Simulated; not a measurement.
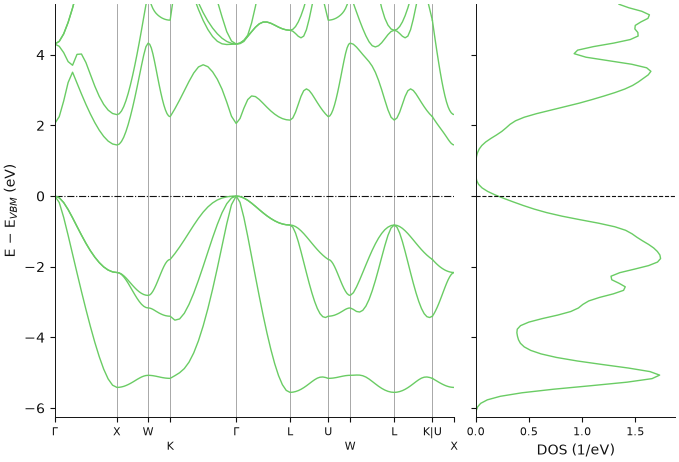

Band structure and density of states. Energies are counted from the top of the valence band. The DOS curve is built from the levels of the k mesh with Gaussians 0.55 eV wide, which also blur the band edges; ripples of that width can come from the mesh.

Q: What lattice type does the k path imply?

A: A face-centred cubic lattice: the path Γ–X–W–K–Γ–L–U–W–L–K|U–X runs through the special points of its Brillouin zone.

Input of the run:

```yaml
crystal:
  lattice:
    - [0.0, 2.8304, 2.8304]
    - [2.8304, 0.0, 2.8304]
    - [2.8304, 2.8304, 0.0]
  atoms:
    - { symbol: As, position: [0.75, 0.75, 0.75] }
    - { symbol: Al, position: [0.0, 0.0, 0.0] }
hamiltonian:
  xc: pbe
  pseudopotentials: { kind: paw }
kpoints:
  mp_grid: { grid: [8, 8, 8] }
  band_path:
    path:
      - [[0.0, 0.0, 0.0], [0.5, 0.0, 0.5], [0.5, 0.25, 0.75], [0.375, 0.375, 0.75], [0.0, 0.0, 0.0], [0.5, 0.5, 0.5], [0.625, 0.25, 0.625], [0.5, 0.25, 0.75], [0.5, 0.5, 0.5], [0.375, 0.375, 0.75]]
      - [[0.625, 0.25, 0.625], [0.5, 0.0, 0.5]]
    npoints: 14
scf:
  occupations: { method: fermi_dirac, width: 0.05 }
  n_extra_bands: 6
output:
  forces: true
  stress: true
  eigenvalues: true
  fatbands: false
```

System: zincblende AlAs, space group F-43m, 2 atoms in the primitive cell.

Computed with an electronic-structure code: PBE, built-in PAW, no spin polarisation, no spin-orbit coupling, 8×8×8 k mesh, 420 eV cutoff.

Q: Read off the fundamental gap and say whether it is direct.

A: The bands leave a gap. The gap along this path is 1.44 eV and indirect, from the valence-band top at Γ to the conduction-band bottom at X; the smallest direct gap is 2.05 eV, at Γ.

Q: What are the direct gaps at U, K and X?

A: The direct gaps are 4.04 eV at U, 4.04 eV at K and 3.61 eV at X.

Q: How much do the top valence band and the lowest conduction band disperse along the path?

A: The top valence band spans 2.8 eV and the lowest conduction band 2.9 eV.

Q: How many bands meet at the valence-band top?

A: Three bands meet at the valence-band top at Γ: it is triply degenerate (spin aside).

Spin-orbit coupling is left out, which matters for As. LDA, GGA and most meta-GGA functionals understate gaps.

Run time: a run of the PBE band structure behind this (2 atoms in its input) took 4.3 s of wall time on one thread of Intel Xeon at 2.3 GHz, with a peak memory of 0.33 GiB. Launch command: `dft run input.yaml --threads 1 --pin off --max-ram 3584MiB --backend cpu --events-out ev --progress --plain --runs-dir out`. The host was shared, so the time is rough. The program was a development build.
